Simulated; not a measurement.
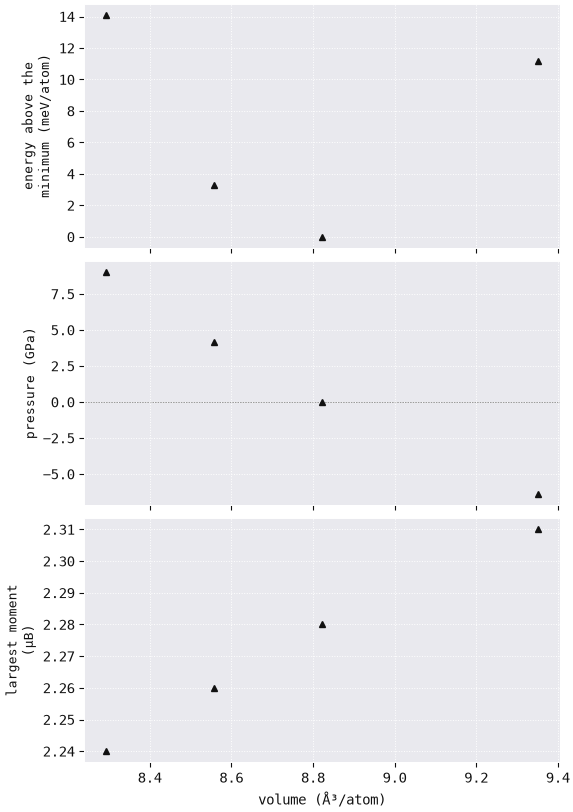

The picture above shows the energy above the minimum, pressure and largest moment against volume for Li₂VO₂, space group P-3m1 (No. 164).

The given structure:
```xyz
5
Lattice="3.1637 0.0000 0.0000 -1.5818 2.7398 0.0000 0.0000 0.0000 5.0893" Properties=species:S:1:pos:R:3 pbc="T T T"
Li    0.0000    1.8265    0.6831
Li    1.5818    0.9133    4.4062
V     0.0000    0.0000    2.5447
O     0.0000    1.8265    3.7614
O     1.5818    0.9133    1.3279
```

Calculation: third-order Birch-Murnaghan fit to density functional energies at scaled volumes of the given relaxed cell, shape and atoms relaxed at each volume (as far as symmetry leaves them free); energies count from the fitted minimum; plane waves with PAW datasets, Γ-centred k mesh. Level: r2SCAN, collinear spin. The state reached is ferromagnetic.

wave cutoff 500 eV; k mesh 9×9×6; occupations Gaussian; smearing width 0.02 eV.

The point at volume 9.087 Å³/atom is left out of the plot. What does the calculation give there?

```csv
volume (Å³/atom),energy above the minimum (meV/atom),pressure (GPa),largest moment (μB)
9.087,3.0,-3.49,2.29
```

Note: another magnetic order may lie lower; odd k mesh can miss points on the zone edge; state may not be the lowest.

Wall-clock times with 5 atoms in the input, where recorded: r2SCAN fixed-volume relaxation (4 runs), 65 to 81 s each; r2SCAN cell relaxation, 2.1 min. They ran on one thread (processor not recorded). Launch command: `dft run input.yaml --threads 1 --pin off --max-ram 2560MiB --backend cpu --events-out ev --progress --plain --runs-dir out`. This isn't a like-for-like benchmark. The program was a development build.
